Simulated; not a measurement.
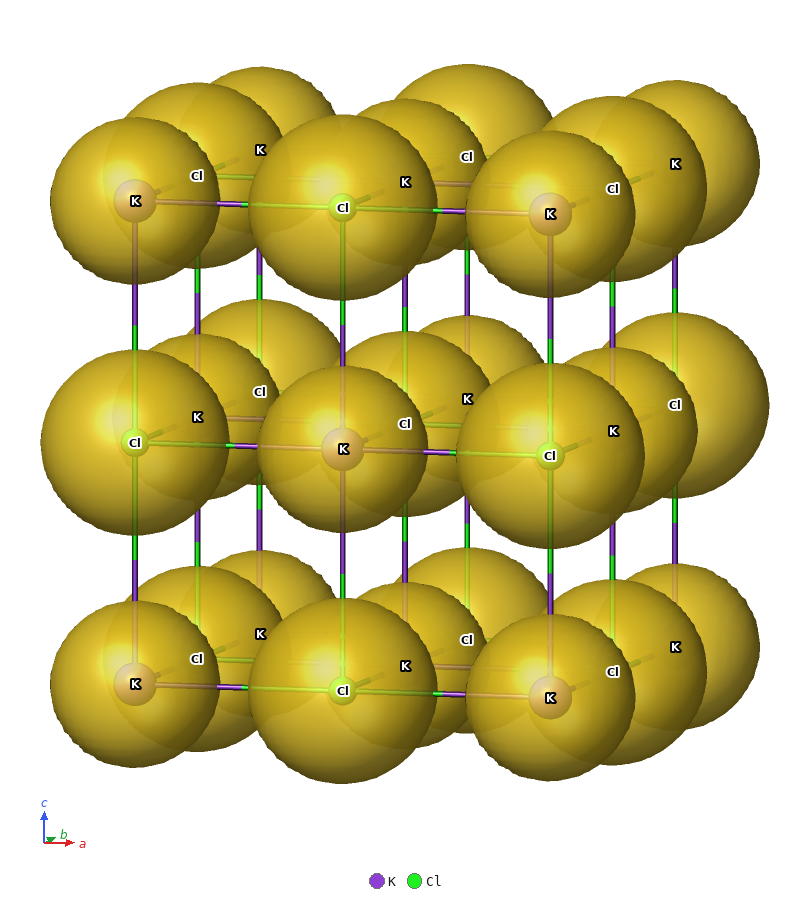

The picture shows: KCl. Isosurface of the valence charge density (pseudo) at 0.2 e/Å³ (yellow), seen slightly off an axis. Sticks mark near contacts.

Space group Fmmm; changed on purpose from its base cell (strain -0.0600 x Voigt [1, -1, 0, 0, 0, 0], atoms carried along).

Level of theory: DFT PBE, scalar-relativistic, plane waves, PAW.

In a PAW calculation such maps are meaningful between the atoms, not at the nuclei.

```yaml
crystal:
  lattice:
    - [5.93347, 0.00000, 0.00000]
    - [0.00000, 0.00000, -6.31220]
    - [0.00000, 6.69093, 0.00000]
  atoms:
    - { symbol: K, position: [0.50000, 0.50000, 0.00000] }
    - { symbol: K, position: [0.00000, 0.50000, 0.50000] }
    - { symbol: K, position: [0.00000, 0.00000, 0.00000] }
    - { symbol: K, position: [0.50000, 0.00000, 0.50000] }
    - { symbol: Cl, position: [0.00000, 0.50000, 0.00000] }
    - { symbol: Cl, position: [0.50000, 0.50000, 0.50000] }
    - { symbol: Cl, position: [0.50000, 0.00000, 0.00000] }
    - { symbol: Cl, position: [0.00000, 0.00000, 0.50000] }
```

**Which contacts does the surface bridge?**

At this value the density breaks into separate islands; it holds about 85 % of the electrons treated as valence (semicore included). It bridges none of the near contacts. It is pinched off along the sampled K–Cl (2.97 Å), K–Cl (3.16 Å) and K–Cl (3.35 Å) contacts. On the grid the lowest density along these lines, outside the cores, is 0.12 e/Å³ (K–Cl, 2.97 Å), 0.08 e/Å³ (K–Cl, 3.16 Å) and 0.05 e/Å³ (K–Cl, 3.35 Å).

**Metal or insulator at this level of theory?**

It is gapped, with a Kohn–Sham gap of 5.1 eV on the k-point mesh (the band edges may lie off the mesh, which would make the gap smaller).

Cost: the PBE single point behind this (2 atoms in its input) took 2.7 s of wall time on one thread of Arm Neoverse V1, with a peak memory of 0.32 GiB. The command was `dft run input.yaml --threads 1 --pin off --max-ram 2560MiB --backend cpu --events-out ev --progress --plain --runs-dir out`. The host was shared, so the time is rough. The program was a development build.
